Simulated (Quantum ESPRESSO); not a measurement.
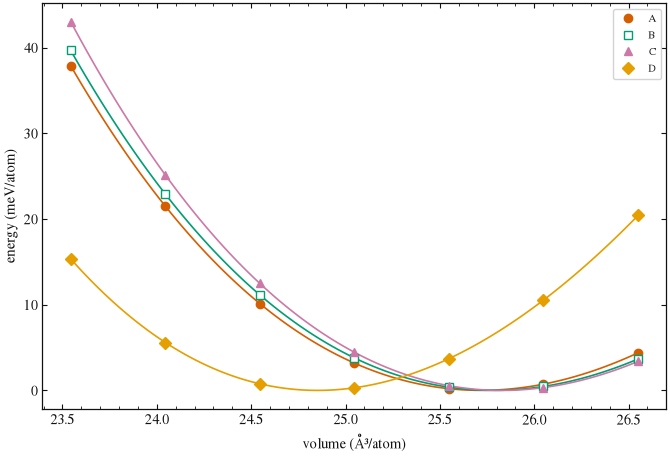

The picture above shows the energy against volume, with one curve for each functional, for HgS (space group F-43m). The labels are replaced by letters. In alphabetical order the cases are: PBE + D4; PBEsol + D4; RPBE + D4; revPBE + D4.

How it was computed, with Quantum ESPRESSO 7.5: plane-wave DFT, no spin polarisation; energies at scaled volumes of the given cell, shape and fractions fixed, counted from the fit's minimum, third-order Birch-Murnaghan fit. All runs: no spin polarisation.

| setting | value |
| --- | --- |
| k mesh | 8×8×8 |
| occupations | Fermi–Dirac |
| smearing width | 0.05 eV |
| wave cutoff | 898 eV |
| density cutoff | 3592 eV |

**Which letter stands for which functional?**

A: revPBE + D4; B: RPBE + D4; C: PBE + D4; D: PBEsol + D4.

Caveats: potentials made for another functional (revPBE + D4, RPBE + D4); spin-orbit coupling left out, heavy elements.

Timing: 4 timed runs behind this (inputs of 2 atoms) needed 2.7 to 2.9 min of wall time each, on one thread of AMD EPYC 7B13 (Zen 3). The hosts were shared with other jobs, which can slow a run.
